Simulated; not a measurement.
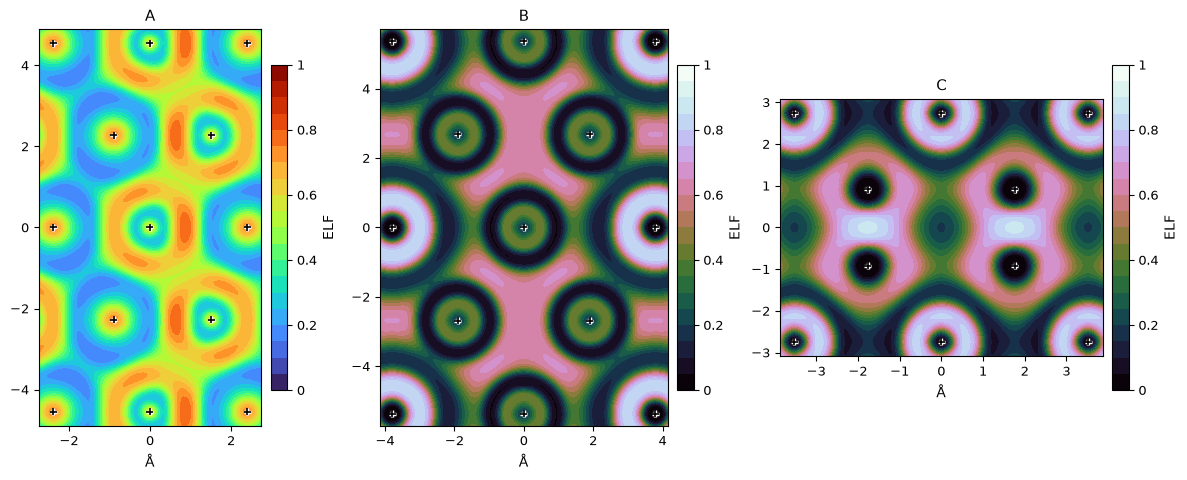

The ELF of 3 systems, each on a plane through atoms (crosses mark nuclei in the plane).

Computed with DFT, LDA, PAW with the program's default frozen-core files, scalar-relativistic.

System 1: LaMg3, the (011) plane of the conventional cell. Space group Fm-3m; computed pressure about −4 GPa in this cell; computed without spin polarisation.

```yaml
crystal:
  lattice:
    - [7.59160, 0.00000, 0.00000]
    - [0.00000, 7.59160, 0.00000]
    - [0.00000, 0.00000, 7.59160]
  atoms:
    - { symbol: La, position: [0.00000, 0.00000, 0.00000] }
    - { symbol: La, position: [0.50000, 0.50000, 0.00000] }
    - { symbol: La, position: [0.50000, 0.00000, 0.50000] }
    - { symbol: La, position: [0.00000, 0.50000, 0.50000] }
    - { symbol: Mg, position: [0.50000, 0.00000, 0.00000] }
    - { symbol: Mg, position: [0.00000, 0.50000, 0.00000] }
    - { symbol: Mg, position: [0.00000, 0.00000, 0.50000] }
    - { symbol: Mg, position: [0.50000, 0.50000, 0.50000] }
    - { symbol: Mg, position: [0.25000, 0.25000, 0.25000] }
    - { symbol: Mg, position: [0.75000, 0.75000, 0.25000] }
    - { symbol: Mg, position: [0.75000, 0.25000, 0.75000] }
    - { symbol: Mg, position: [0.25000, 0.75000, 0.75000] }
    - { symbol: Mg, position: [0.75000, 0.25000, 0.25000] }
    - { symbol: Mg, position: [0.25000, 0.75000, 0.25000] }
    - { symbol: Mg, position: [0.25000, 0.25000, 0.75000] }
    - { symbol: Mg, position: [0.75000, 0.75000, 0.75000] }
```

System 2: SiNi, the (110) plane of the conventional cell. Space group Pmmn; computed pressure about −18 GPa in this cell; the program warned that a starting moment wasn't kept; spin-polarised, but the moments vanished.

```yaml
crystal:
  lattice:
    - [3.08598, 0.00000, 0.00000]
    - [0.00000, 3.33770, 0.00000]
    - [0.00000, 0.00000, 4.78990]
  atoms:
    - { symbol: Si, position: [0.50000, 0.50000, 0.84230] }
    - { symbol: Si, position: [0.00000, 0.00000, 0.15770] }
    - { symbol: Ni, position: [0.50000, 0.50000, 0.34422] }
    - { symbol: Ni, position: [0.00000, 0.00000, 0.65578] }
```

System 3: ZrB2, the (110) plane of the conventional cell. Space group P6/mmm; computed pressure about −7 GPa in this cell.

Which map belongs to which system?

Answer. Panel A is system 2, SiNi: the plane holds Si and Ni. Si–Ni (2.40 Å): the ELF peaks at about 0.80 in the valence shell of Si, 0.9 Å from its nucleus, and is about 0.50 at the midpoint. Panel B is system 1, LaMg3: the plane holds La and Mg. La–Mg (3.29 Å): the ELF is about 0.15 at the midpoint; no shared electron pair shows on this line. Panel C is system 3, ZrB2: the plane holds Zr and B. B–B (1.83 Å): the ELF peaks at about 0.85 between the atoms.

Time and hardware: 3 timed runs behind this (inputs of 3 to 4 atoms) took 9.9 to 48 s of wall time each, on one thread of Arm Neoverse V1. Launch command of the longest: `dft run input.yaml --threads 1 --pin off --max-ram 6144MiB --backend cpu --events-out ev --progress --plain --runs-dir out`. The hosts were shared, so the times are rough. The program was a development build.
